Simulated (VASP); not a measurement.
**CaPb3: 7 runs along one coordinate**

System: CaPb3 (4 atoms in the cell).
Method: Kohn-Sham DFT of a periodic cell, PBE, VASP PAW PBE potentials, recommended, no spin polarisation (VASP 6.6.1).

The 7 runs differ only in the geometry, by an even scaling of the cell at fixed fractional positions. The structure derives from an entry of the Crystallography Open Database.

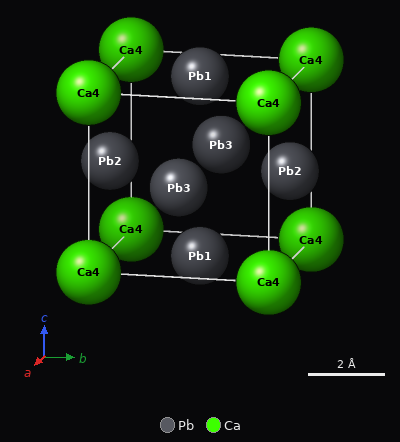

Figure 1. The structure of run 4 (spheres-only view of the cell of the calculation, seen slightly off an axis; atoms are numbered from 1 in the order of the input).

**INCAR of run 4**
```
SYSTEM = CaPb3
PREC = Accurate
ENCUT = 520
EDIFF = 1E-7
ISMEAR = -1
SIGMA = 0.05
LREAL = .FALSE.
LASPH = .TRUE.
NELM = 100
ALGO = Normal
ISIF = 2
LWAVE = .FALSE.
LCHARG = .TRUE.
GGA = PE
LELF = .TRUE.
LVHAR = .TRUE.
NBANDS = 34
```

**KPOINTS of run 4**
```
regular mesh
0
G
  6 6 6
  0 0 0
```

**POSCAR of run 4**
```
CaPb3
1.0
    4.8910000000      0.0000000000      0.0000000000
    0.0000000000      4.8910000000      0.0000000000
    0.0000000000      0.0000000000      4.8910000000
Pb Ca
3 1
Direct
    0.5000000000      0.5000000000      0.0000000000
    0.5000000000      0.0000000000      0.5000000000
    0.0000000000      0.5000000000      0.5000000000
    0.0000000000      0.0000000000      0.0000000000
```

Command:
```bash
cat potpaw_PBE.64/Pb_d/POTCAR potpaw_PBE.64/Ca_sv/POTCAR > POTCAR
mpirun -np 1 vasp_std > vasp.out
```

Run 2 has the same physical settings and fractional positions; its lattice vectors (Å) are:
```
   4.824897    0.000000    0.000000
   0.000000    4.824897    0.000000
   0.000000    0.000000    4.824897
```

**Results, with one run withheld**

```csv
run,volume per atom (Å³),"free energy per atom, from the lowest run given (meV)",pressure (GPa)
1,27.495,44.17,5.04
2,28.080,?,?
3,28.665,15.57,2.73
4,29.250,7.15,1.76
5,29.835,2.08,0.90
6,30.420,0.00,0.12
7,31.006,0.62,−0.58
```

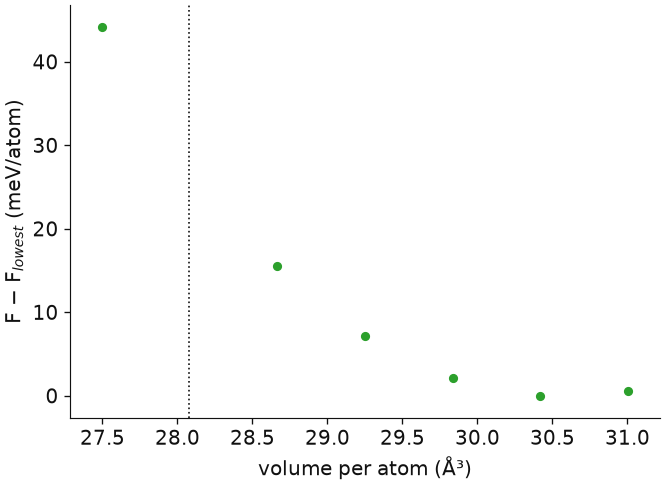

Figure 2. Free energy per atom of the runs given; the dotted line marks run 2.

Estimate the energy of run 2 from the others.

A cubic polynomial in V^(−2/3) (the Birch–Murnaghan form), fitted to the 6 runs given, misses them by at most 0.01 meV per atom. With x = V^(−2/3) − 0.10496 Å⁻², it reads F = 5.4626 + 4162 x + 7.8999e+05 x² + 3.3101e+06 x³ (meV per atom). At run 2 it gives 27.76 meV per atom, and the run itself gives 27.76. The slope of the fit gives a pressure −dF/dV of 3.89 GPa there, and the run prints 3.82 GPa. The two needn't agree exactly: the fit is approximate, and the printed stress carries an error of its own. The fit has its minimum at 30.571 Å³ per atom, where V d²F/dV² gives 37.2 GPa: the bulk modulus at this level, since symmetry fixes the shape and the positions.

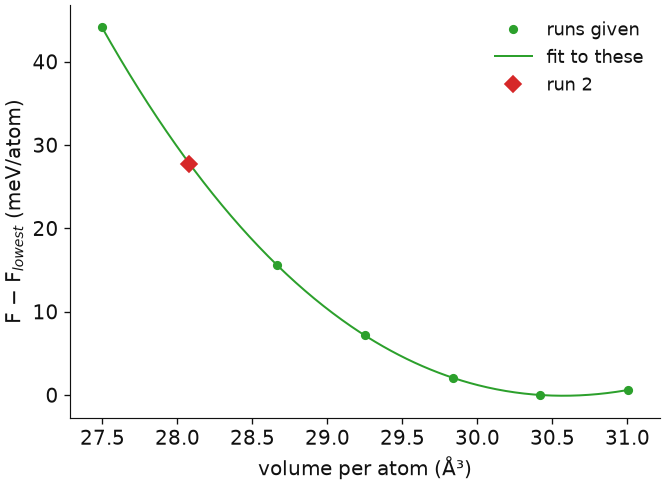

Figure 3. The fit and the withheld run.

**OSZICAR and lines of OUTCAR (run 2)**
```
N       E                     dE             d eps       ncg     rms          rms(c)
DAV:   1     0.621931684735E+03    0.62193E+03   -0.25684E+04  1360   0.182E+03
DAV:   2     0.379271015339E+02   -0.58400E+03   -0.57323E+03  1364   0.485E+02
DAV:   3    -0.112310751477E+02   -0.49158E+02   -0.48592E+02  1658   0.179E+02
DAV:   4    -0.138467803926E+02   -0.26157E+01   -0.25978E+01  2256   0.401E+01
DAV:   5    -0.139642053336E+02   -0.11742E+00   -0.11736E+00  2228   0.618E+00    0.338E+00
DAV:   6    -0.138140994932E+02    0.15011E+00   -0.35411E-01  1854   0.511E+00    0.207E+00
DAV:   7    -0.137970039326E+02    0.17096E-01   -0.10796E-01  1800   0.266E+00    0.730E-01
DAV:   8    -0.137947041788E+02    0.22998E-02   -0.17107E-02  1776   0.107E+00    0.522E-02
DAV:   9    -0.137947726864E+02   -0.68508E-04   -0.14147E-03  2192   0.263E-01    0.429E-02
DAV:  10    -0.137947887344E+02   -0.16048E-04   -0.94076E-05  1902   0.757E-02    0.223E-02
DAV:  11    -0.137947879756E+02    0.75881E-06   -0.23081E-05  1854   0.373E-02    0.333E-03
DAV:  12    -0.137947873167E+02    0.65893E-06   -0.90650E-07  1576   0.732E-03    0.761E-04
DAV:  13    -0.137947873328E+02   -0.16117E-07   -0.12027E-07  1268   0.226E-03
   1 F= -.13794787E+02 E0= -.13788362E+02  d E =-.128516E-01
[... from OUTCAR:]
  free energy    TOTEN  =       -13.79478733 eV
  energy without entropy =      -13.78193574  energy(sigma->0) =      -13.78836154
 E-fermi :   6.9597     XC(G=0): -10.1803     alpha+bet :-12.5844
  free  energy   TOTEN  =       -13.7947873328 eV
  energy  without entropy=      -13.7819357412  energy(sigma->0) =      -13.78836154
```

Notes: Spin–orbit coupling is left out, which matters for Pb.

Wall times with 4 atoms in the input: PBE single point, 31 s; PBE equation of state (6 runs), 29 to 54 s each. They ran on one MPI rank of Intel Xeon Platinum 8559C (Emerald Rapids). Each time covers all that its run computed. The hosts were shared with other jobs.
